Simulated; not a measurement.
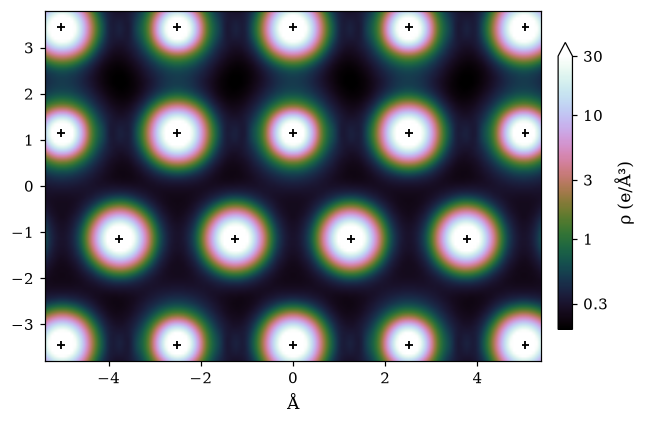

The valence electron density on a plane through atoms (crosses mark nuclei in the plane).

Level of theory: DFT r2SCAN, scalar-relativistic, plane waves, PAW.

Candidates:
A. WC, a = 3.26 Å, b = 3.26 Å, c = 4.50 Å, α = 90.00°, β = 90.00°, γ = 90.00°. Space group I4/mmm; a structure from a database of computed crystals, not necessarily the ambient phase; changed on purpose from its base cell (strain +0.050 along x and y, +0.025 along z, atoms carried along); computed pressure about −38 GPa in this cell.
B. Ni$_{2}$Ge, a = 3.98 Å, b = 3.98 Å, c = 5.04 Å, α = 90.00°, β = 90.00°, γ = 120.00°. Space group P6₃/mmc; a cell that goes back to a database of computed crystals (as listed there, or changed since), not necessarily the ambient phase; computed without spin polarisation.
C. TiAl, a = 2.87 Å, b = 2.87 Å, c = 4.63 Å, α = 90.00°, β = 90.00°, γ = 120.00°. Space group P-6m2; a cell that goes back to a database of computed crystals (as listed there, or changed since), not necessarily the ambient phase; computed without spin polarisation.

Which candidate gave the map?

Candidate B: Ni$_{2}$Ge on the (110) plane of the conventional cell, which holds Ni and Ge. Ni–Ge (2.30 Å): ρ at the midpoint is about 0.51 e/Å³. Ni–Ni (2.52 Å): ρ at the midpoint is about 0.3 e/Å³.

Wall time of the runs: r2SCAN single point (2 atoms), 19 s; r2SCAN cell relaxation (2 runs, 2 to 6 atoms), 52 s to 3.4 min each. They ran on one thread of AMD EPYC 7R43 (Zen 3) or Intel Xeon Platinum 8259CL (Skylake/Cascade Lake). This isn't a like-for-like benchmark. The hosts were shared, so the times are rough. The program was a development build.
